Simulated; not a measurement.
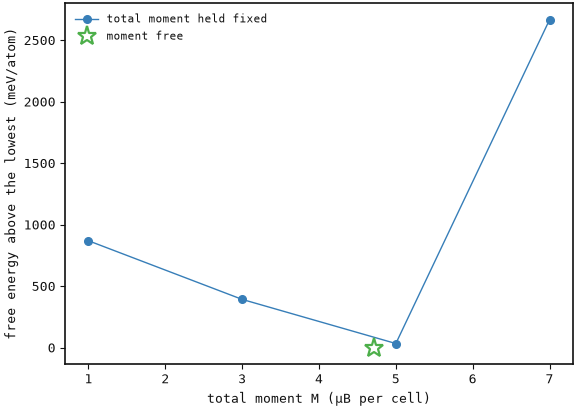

Fixed-spin-moment scan.
System: MnSe (Fm-3m, 2 atoms in the cell).
Method: DFT, PBE, PAW, plane waves, scalar-relativistic; cutoff 420 eV, 7×7×7 k-mesh, Fermi–Dirac smearing of 0.02 eV, collinear spins.

Which total moment is preferred in this cell?

Answer. Among the held moments the energy is lowest at M = 5 μB. The best free run ends at M = 4.7 μB, at or below every held value. Antiparallel orders weren't tried, and these are the states found from these starts; lower ones may exist.

Timing: 6 timed runs behind this (inputs of 2 atoms) took 1.1 to 1.8 s of wall time each (median 1.4 s), on 2 threads (processor not recorded). The program was a development build.
